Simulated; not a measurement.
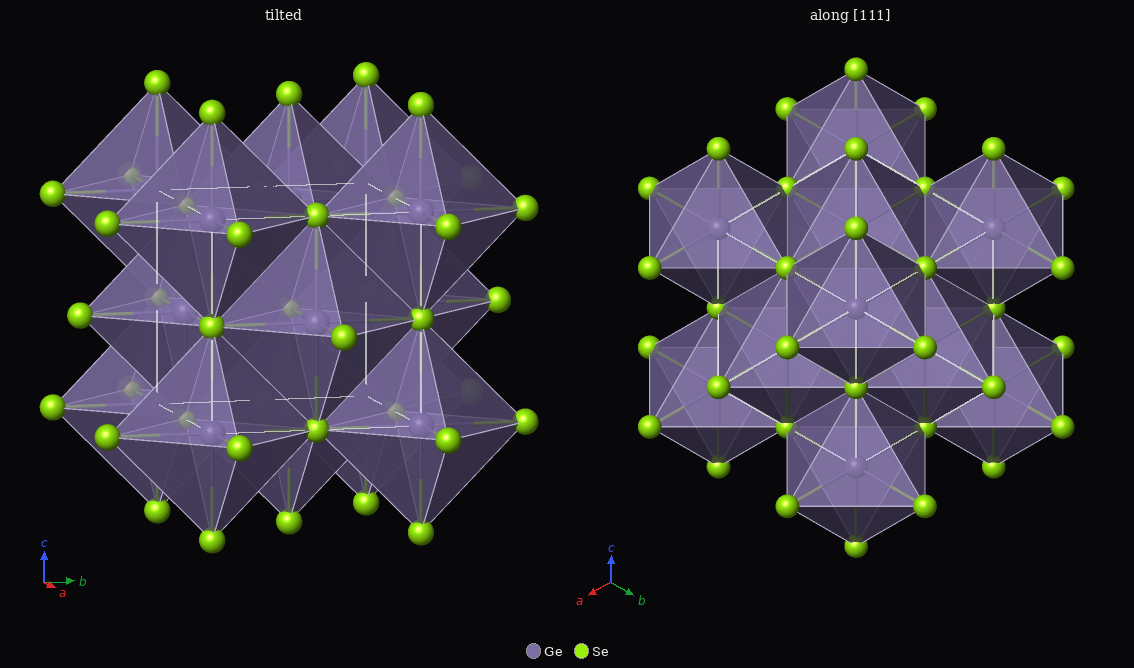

We look at a polyhedral model of the crystal slightly off an axis and along [111]. The wireframe shows the conventional unit cell. A few atoms beyond the faces are included.

The stoichiometry is GeSe. The atoms follow space group Fm-3m (No. 225); the Bravais lattice is face-centred cubic. Its structure type: rock salt (NaCl type). With Z = 4, the cell contains 4 Ge, 4 Se. The polyhedra are GeSe6 octahedra; they share corners and edges. Each Ge atom is coordinated by six Se in an octahedral arrangement. The coordination shell of Se holds six Ge in an octahedral arrangement. The bonds build a three-dimensional framework.

The structure comes from a structure listed in the Materials Project. Earlier steps of the study may have refined or changed the cell and positions. It was set up as input for a calculation with the program.

The PBE+U single point behind this (2 atoms in its input) lasted 0.02 s of wall time on one thread of Arm Neoverse N1. The host was shared, so the time is rough. The program was a development build.
